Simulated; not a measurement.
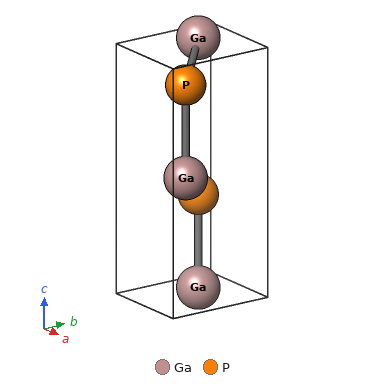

System: GaP, space group P6_3mc (No. 186). The picture shows the cell.

Structure:
```xyz
4
Lattice="3.6964 0.0000 0.0000 -1.8482 3.2012 0.0000 0.0000 0.0000 6.1143" Properties=species:S:1:pos:R:3 pbc="T T T"
Ga    1.8482    1.0671    3.0613
Ga    0.0000    2.1341    0.0041
P     1.8482    1.0671    5.3398
P     0.0000    2.1341    2.2826
```

Computed with an electronic-structure code: Born effective charges by linear response at the zone centre, in units of the proton charge, Cartesian axes of the given cell; plane waves with PAW datasets. Level: PBE, no spin polarisation.

| setting | value |
| --- | --- |
| wave cutoff | 420 eV |
| k mesh | 12×12×6 |
| occupations | fixed |
| pressure | 15 GPa |

What does the calculation give for the mean Born effective charge of each atom? The cases: Ga 1; Ga 2; P 1; P 2.

All are equal in size, 1.91 e, and the charges add up to 0.00 e. Ga 1, Ga 2, P 1 and P 2 are equally anisotropic; for Ga 1: its diagonal components run from 1.85 to 2.01 e. The Born charge xx, in e, is 1.851 for Ga 1, 1.851 for Ga 2, −1.851 for P 1 and −1.851 for P 2. The Born charge zz, in e, is 2.014 for Ga 1, 2.014 for Ga 2, −2.014 for P 1 and −2.014 for P 2.

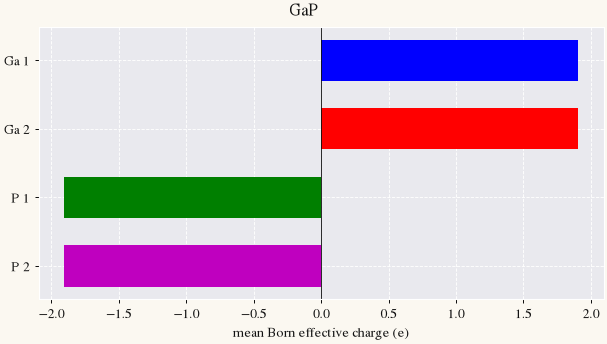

Note: response not fully shown to be converged on the k mesh.

Time and hardware: the PBE phonon run behind this took 5.5 min of wall time on one thread of Intel Xeon Platinum 8488C (Sapphire Rapids), with a peak memory of 1.9 GiB. The command was `dft run input.yaml --threads 1 --pin off --max-ram 3072MiB --backend cpu --events-out ev --progress --plain --runs-dir out`. The host was shared, and the program was a development build.
